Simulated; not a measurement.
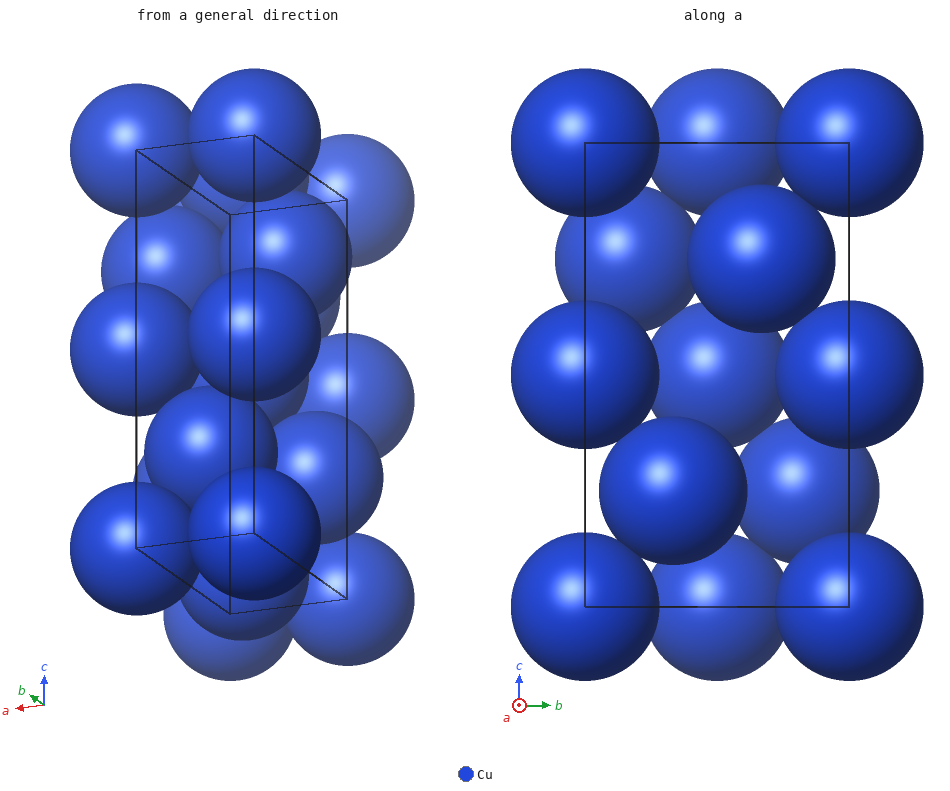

Shown here is a space-filling view of the crystal, taken from a general direction and along the a axis. The wireframe shows the conventional unit cell.

How many atoms does the cell contain?

Answer. 8 (copper), counting shared atoms by their share.

Give the crystal system and centring.

Answer. Base-centred orthorhombic.

State the space group and its number.

Answer. Cmcm (No. 63), with Cu on 4a and Cu on 4c.

The cell started as a structure listed in the Materials Project. The cell was then strained or its atoms displaced on purpose. It went into a calculation with the program.

At this level of theory the run's own cell isn't at rest (stretched, at -9 GPa), so its distances can differ from those at equilibrium, the more so the softer the solid.

Run time: the PBEsol single point behind this (4 atoms in its input) took 2 min of wall time on one thread of Intel Xeon at 2.5 GHz (Skylake/Cascade Lake), with a peak memory of 1.1 GiB. The host was shared with other jobs. The program was a development build.
